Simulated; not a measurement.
Input of the run:

```yaml
crystal:
  lattice:
    - [0.0, 3.2365, 3.2365]
    - [3.2365, 0.0, 3.2365]
    - [3.2365, 3.2365, 0.0]
  atoms:
    - { symbol: I, position: [0.75, 0.75, 0.75] }
    - { symbol: Ag, position: [0.0, 0.0, 0.0] }
kpoints:
  mp_grid: { grid: [7, 7, 7] }
scf:
  occupations: { method: fermi_dirac, width: 0.05 }
hamiltonian:
  xc: pbe
  pseudopotentials: { kind: all_electron, lapw: { basis_error: 0.001 } }
  hubbard:
    sites: [{ species: Ag, l: d, u_eff: 6 }]
    double_counting: fll
    projectors: ortho-atomic
output:
  forces: true
  stress: true
  eigenvalues: true
  dos: { projected: false, de: 0.1, e_range: [-10, 10] }
  hubbard: {}
```

System: zincblende AgI, space group F-43m, 2 atoms in the primitive cell.

Level of theory: PBE, Ag d U = 6 eV, all-electron LAPW, no spin polarisation, no spin-orbit coupling, 7×7×7 k mesh in the self-consistent step, Fermi-Dirac smearing of 0.05 eV.

What does the calculation give for the electronic structure?

There is a gap; over the k points computed it is 1.93 eV. Within the window shown, the tallest peak of the filled states lies 5.8 eV under the valence-band top, at about 20 states per eV and cell.

The density of states comes from the program's own step for it, whose mesh and broadening can differ from those of the self-consistent step. U is the effective U less J, on atomic orbitals that reach past the spheres. Spin-orbit coupling is left out, which matters for I. The cell is at 3 GPa in this functional.

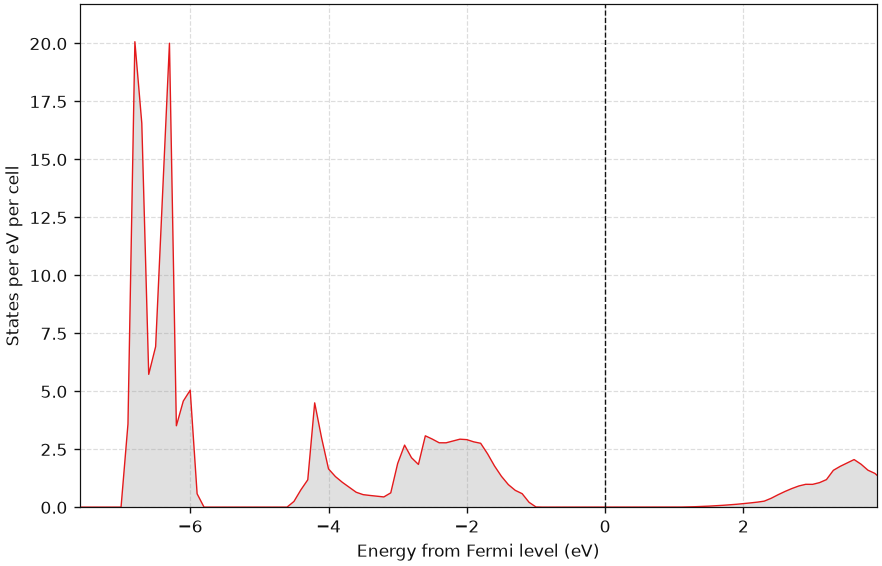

Density of states. Energies are counted from the Fermi level.

The run behind this (2 atoms in its input) took 12 s of wall time on one thread of Arm Neoverse V2. Command: `dft run input.yaml --threads 1 --pin off --max-ram 3072MiB --backend cpu --events-out ev --progress --plain --runs-dir out`. The host was shared with other jobs. The program was a development build.
